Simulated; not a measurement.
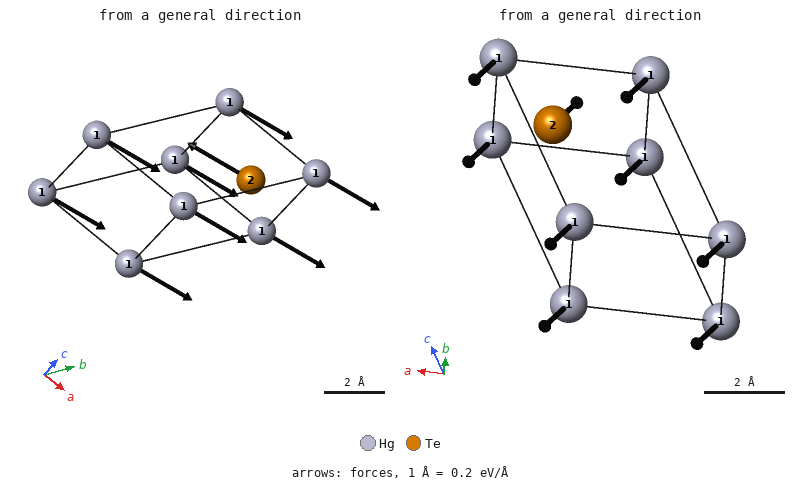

Crystal structure, spheres-only style, seen from two general directions. One simulation cell is framed, with atoms on its boundary repeated. The arrows are the computed forces on the atoms.

System: HgTe. Level of theory and settings: DFT PBEsol, scalar-relativistic, plane waves, PAW, E_cut = 420 eV, k-grid 16×16×16, Gaussian smearing of 0.15 eV, no spin polarisation.

**Is the structure at rest?**

No. The atoms still feel forces of up to about 0.41 eV/Å, far above a usual threshold of 0.01 to 0.03 eV/Å.

**Name the atom under the greatest force.**

Hg1 and Te2, about 0.41 eV/Å.

It derives from a structure as deposited in the Crystallography Open Database. The cell was then strained or its atoms displaced on purpose. A calculation with the program used it as input.

Time and hardware: the PBEsol single point behind this (2 atoms in its input) needed 64 s of wall time on 2 threads of Intel Xeon at 2.7 GHz, with a peak memory of 1.1 GiB. The host was shared, and the program was a development build.
